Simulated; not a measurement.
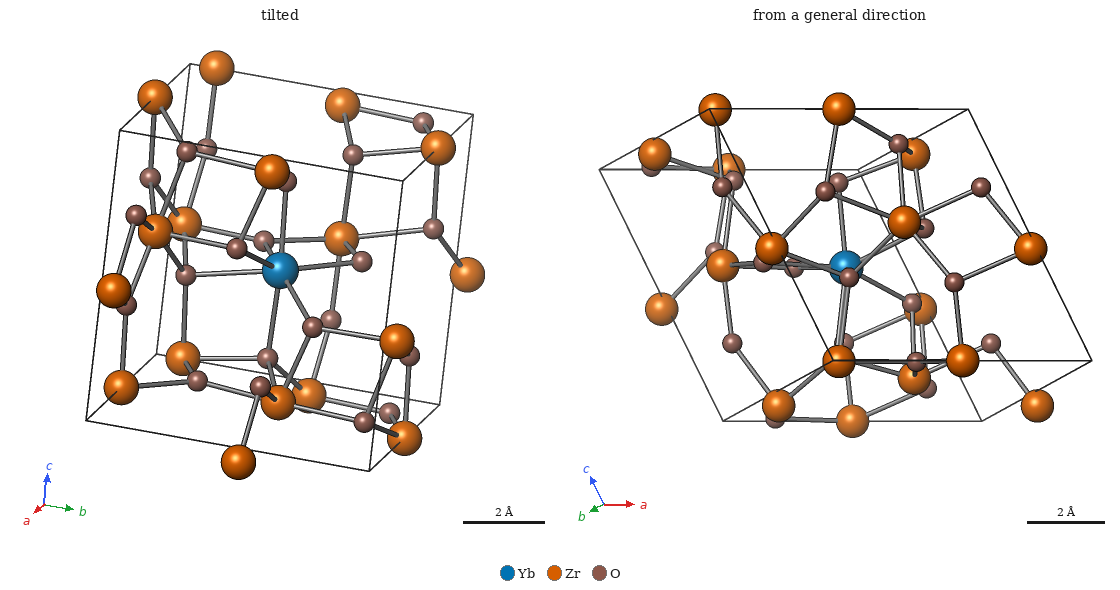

A ball-and-stick rendering, viewed slightly off an axis and from a general direction. Lines trace the edges of the supercell. The host is ZrO$_{2}$, in a cell of 24 sites, and the cell carries a charge of -2.

> Describe the defect.

Ytterbium on a zirconium site (a substitutional impurity). It is bonded to seven O at about 2.2 to 2.4 Å. Some metal-metal contacts may not be counted.

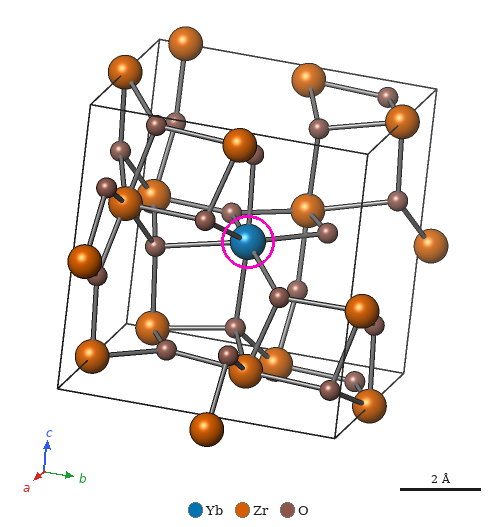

The same cell with a ring at the defect's site.

The atoms were relaxed in the host's cell with DFT PBE+U, scalar-relativistic, plane waves, PAW.

The PBE+U relaxation behind this (24 atoms in its input) took 63 s of wall time on 8 threads of Arm Neoverse V1, with a peak memory of 1.7 GiB. The machine was shared, and the program was a development build.
